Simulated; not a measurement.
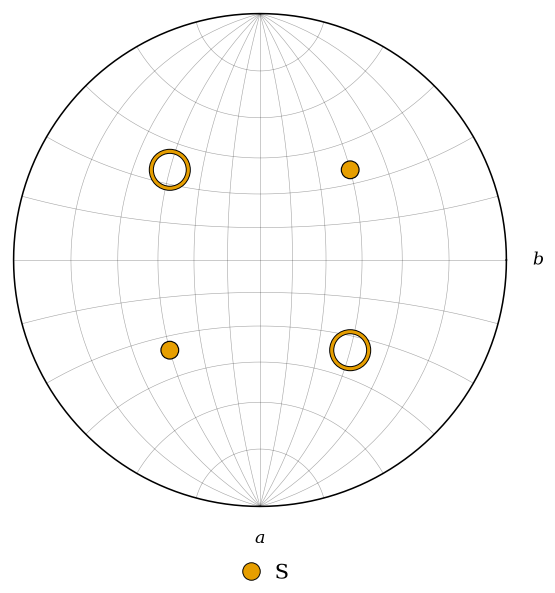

Crystal: HgS, a calculation's input that goes back to an entry of the Crystallography Open Database (an earlier step may have relaxed or displaced it). Directions from one mercury atom at (0, 0, 0) to its bonded neighbours, in stereographic projection down c (filled: above the plane of the page or in it, open: below). The drawing is computed from the coordinates (standard cell, symmetry found to 0.002 Å).

Neighbours are counted up to 2.89 Å for S.

```yaml
crystal:
  lattice:
    - [5.85800, 0.00000, 0.00000]
    - [0.00000, 5.85800, 0.00000]
    - [0.00000, 0.00000, 5.85800]
  atoms:
    - { symbol: Hg, position: [0.00000, 0.00000, 0.00000] }
    - { symbol: S, position: [0.25000, 0.75000, 0.25000] }
    - { symbol: Hg, position: [0.00000, 0.50000, 0.50000] }
    - { symbol: S, position: [0.25000, 0.25000, 0.75000] }
    - { symbol: Hg, position: [0.50000, 0.00000, 0.50000] }
    - { symbol: S, position: [0.75000, 0.75000, 0.75000] }
    - { symbol: Hg, position: [0.50000, 0.50000, 0.00000] }
    - { symbol: S, position: [0.75000, 0.25000, 0.25000] }
```

Question: How many neighbours are there, and at what angles?

Answer: 4: 4 S at 2.54 Å. Angles between bonds: 109° (6×).

Question: What is the site's symmetry in the crystal?

Answer: Point group -43m (Td), order 24: three −4 axes, four threefold axes, six mirror planes. In No. 216, F-43m this is Wyckoff position 4a.

Run time: the PBE single point behind this (16 atoms in its input) took 14 s of wall time on 4 threads (processor not recorded). The command was `dft run input.yaml --threads 4 --pin off --max-ram 5120MiB --backend cpu --events-out ev --progress --plain --runs-dir out`. The program was a development build.
